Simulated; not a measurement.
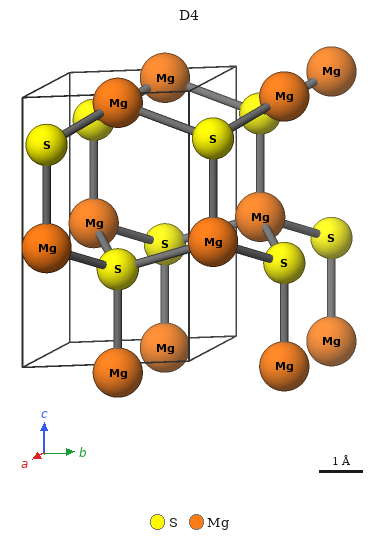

Solid MgS (set up in P6_3mc), relaxed (cell and atoms) with several dispersion corrections. The picture shows the result with D4. The picture is a ball-and-stick view of the cell of the calculation, repeated 2 × 2 × 1 with one cell outlined, seen slightly off an axis.

Computed with an electronic-structure code: PBEsol, built-in PAW. Set-up: plane-wave cutoff 420 eV; k-point mesh 8 × 8 × 4; occupations fermi-dirac; smearing width 0.05 eV; no spin polarisation; cell and atoms relaxed; force threshold 0.01 eV/Å.

```csv
dispersion correction,volume (Å³/atom),a (Å),c (Å)
D4,22.182,4.009,6.375
D3(BJ),?,?,?
none,22.543,4.029,6.416
D3(BJ)-ATM,21.955,3.997,6.349
```

Fill in the missing row.

Answer. With D3(BJ) the volume is the smallest of the series, below D3(BJ)-ATM (21.955). The calculation gives 21.882 Å³/atom (a = 3.993 Å, c = 6.340 Å). In order of volume: D3(BJ) < D3(BJ)-ATM < D4 < none; the spread is 3.0 %.

Whether another phase lies lower wasn't checked.

Cost: 4 timed runs behind this (inputs of 4 atoms) needed 3.4 to 3.6 s of wall time each, on 2 threads of AMD EPYC 9R45 (Zen 5). Among them: PBEsol+D4 cell relaxation, 3.4 s; PBEsol cell relaxation, 3.6 s. The times give a sense of scale, and aren't a controlled comparison. The hosts were shared, and the program was a development build.
